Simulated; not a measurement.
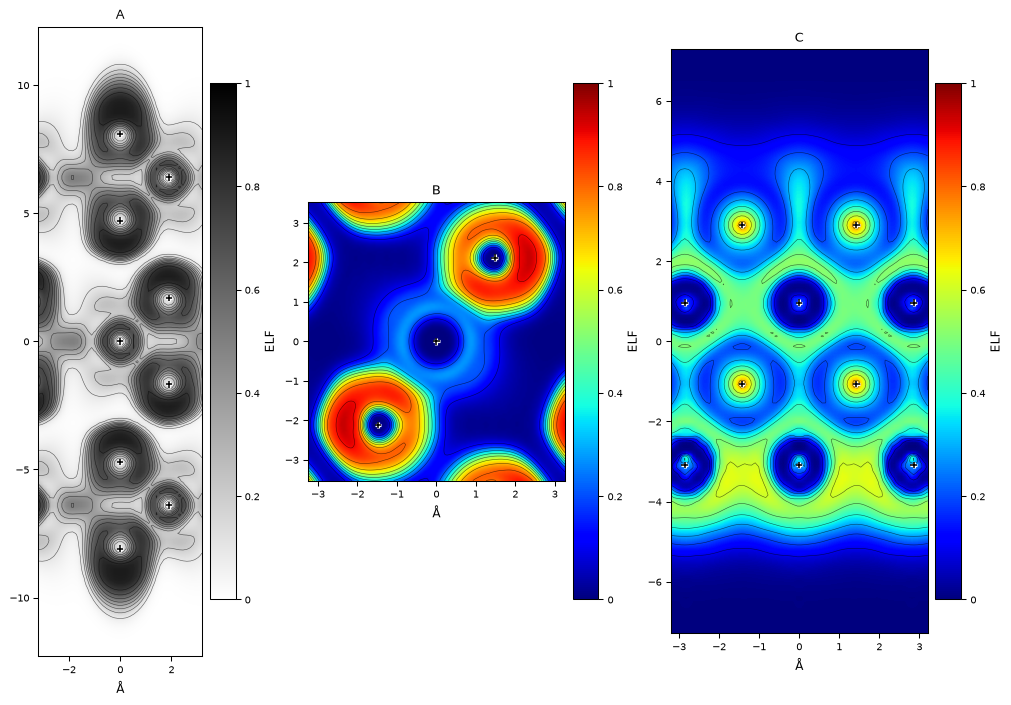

The ELF of 3 systems, each on a plane through atoms (crosses mark nuclei in the plane).

All numbers below come from DFT PBE+D3(BJ), scalar-relativistic, plane waves, PAW.

System 1: SnS2, the (110) plane of the conventional cell. Space group P-3m1.

System 2: AlNi (slab), the (010) plane of the calculation cell, a cut from vacuum to vacuum. Relaxed with some atoms or directions held in place (force components of up to 0.6 eV/Å remain); computed without spin polarisation.

```
CELL_PARAMETERS angstrom
5.71485 0.00000 0.00000
0.00000 8.08201 0.00000
0.00000 0.00000 23.06151
ATOMIC_POSITIONS crystal
Al 0.00000 0.25000 0.36858
Al 0.00000 0.75000 0.36858
Al 0.50000 0.25000 0.36858
Al 0.50000 0.75000 0.36858
Ni 0.25000 0.50000 0.36858
Ni 0.25000 0.00000 0.36858
Ni 0.75000 0.50000 0.36858
Ni 0.75000 0.00000 0.36858
Al 0.00000 0.50000 0.45619
Al 0.00000 0.00000 0.45619
Al 0.50000 0.50000 0.45619
Al 0.50000 0.00000 0.45619
Ni 0.25000 0.75000 0.45619
Ni 0.25000 0.25000 0.45619
Ni 0.75000 0.75000 0.45619
Ni 0.75000 0.25000 0.45619
Al 0.00000 0.75000 0.54433
Al 0.00000 0.25000 0.54433
Al 0.50000 0.75000 0.54433
Al 0.50000 0.25000 0.54433
Ni 0.25000 0.00000 0.54283
Ni 0.25000 0.50000 0.54283
Ni 0.75000 0.00000 0.54283
Ni 0.75000 0.50000 0.54283
Al 0.00000 0.00000 0.63620
Al 0.00000 0.50000 0.63620
Al 0.50000 0.00000 0.63620
Al 0.50000 0.50000 0.63620
Ni 0.25000 0.25000 0.62821
Ni 0.25000 0.75000 0.62821
Ni 0.75000 0.25000 0.62821
Ni 0.75000 0.75000 0.62821
```

System 3: WSe2 (slab), the (110) plane of the calculation cell, a cut from vacuum to vacuum. 

```cif
data_structure
_symmetry_space_group_name_H-M 'P 1'
_symmetry_Int_Tables_number 1
_cell_length_a 3.2812
_cell_length_b 3.2812
_cell_length_c 58.3146
_cell_angle_alpha 90.000
_cell_angle_beta 90.000
_cell_angle_gamma 120.000
_cell_volume 543.72
loop_
_atom_site_label
_atom_site_type_symbol
_atom_site_fract_x
_atom_site_fract_y
_atom_site_fract_z
_atom_site_occupancy
Se1 Se 0.33333 0.66667 0.36136 1
W1 W 0.66667 0.33333 0.39026 1
Se2 Se 0.33333 0.66667 0.41915 1
Se3 Se 0.66667 0.33333 0.47113 1
W2 W 0.33333 0.66667 0.50000 1
Se4 Se 0.66667 0.33333 0.52887 1
Se5 Se 0.33333 0.66667 0.58085 1
W3 W 0.66667 0.33333 0.60974 1
Se6 Se 0.33333 0.66667 0.63864 1
```

**Match each panel to its system.**

Panel A is system 3, WSe2: the plane holds Se and W. W–Se (2.53 Å): the ELF is about 0.55 at the midpoint. Panel B is system 1, SnS2: the plane holds Sn and S. Sn–S (2.58 Å): the ELF peaks at about 0.85 in the valence shell of S, 0.8 Å from its nucleus, and is about 0.55 at the midpoint. Panel C is system 2, AlNi: the plane holds Al and Ni. Al–Ni (2.40 Å): the ELF is about 0.40 at the midpoint.

Wall times: PBE+D3(BJ) cell relaxation (2 runs, 3 to 9 atoms), 9.9 to 46 s each on 2 to 8 threads; PBE+D3(BJ) relaxation (32 atoms), 6 min on 4 threads. They ran on various Arm Neoverse and Intel Xeon processors. Launch command of the longest: `dft run input.yaml --threads 4 --pin off --max-ram 10240MiB --backend cpu --events-out ev --progress --plain --runs-dir out`. This isn't a like-for-like benchmark. The hosts were shared, so the times are rough. The program was a development build.
